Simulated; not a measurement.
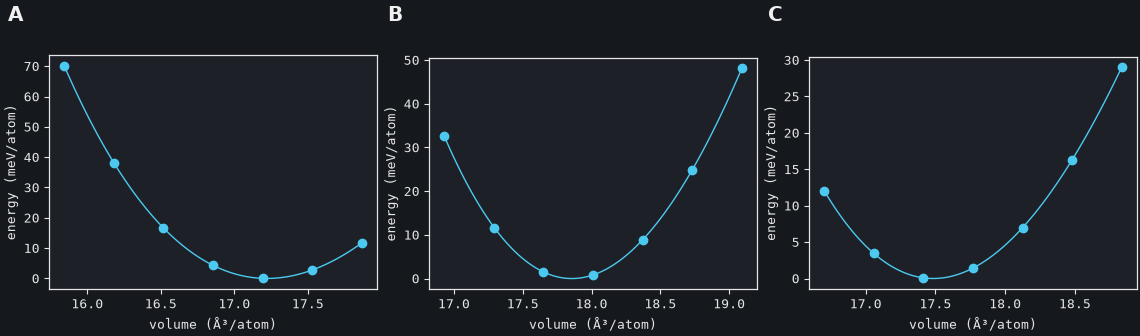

Each panel shows the energy against volume for one of these solids: Au, Fm-3m (No. 225); SnO, P4/nmm (No. 129); Ta, Im-3m (No. 229).

How it was computed, with an electronic-structure code: plane-wave DFT, no spin polarisation; energies at scaled volumes of the given cell, shape and fractions fixed, counted from the fit's minimum, third-order Birch-Murnaghan fit. Level: r2SCAN with rVV10.

Q: Match the panels to the solids.

A: A is Au (energy from 0.03 meV/atom to 70.08 meV/atom, V0 17.22 Å³/atom, B0 169 GPa); B is Ta (energy from 0.91 meV/atom to 48.11 meV/atom, V0 17.86 Å³/atom, B0 200 GPa); C is SnO (energy from 0.09 meV/atom to 29.01 meV/atom, V0 17.48 Å³/atom, B0 102 GPa).

For Au, limits of the calculation: spin-orbit coupling left out, heavy elements.

For SnO, limits of the calculation: the atomic fractions, and in a volume scan the shape, are frozen while scaling, which makes layered, chain and framework solids too stiff.

For Ta, limits of the calculation: the program warns: stress scf threshold loose.

Time and hardware: 3 timed runs behind this took 6.7 s to 3 min of wall time each, on 2 threads of various AMD EPYC and Intel Xeon processors. The hosts were shared with other jobs. The program was a development build.
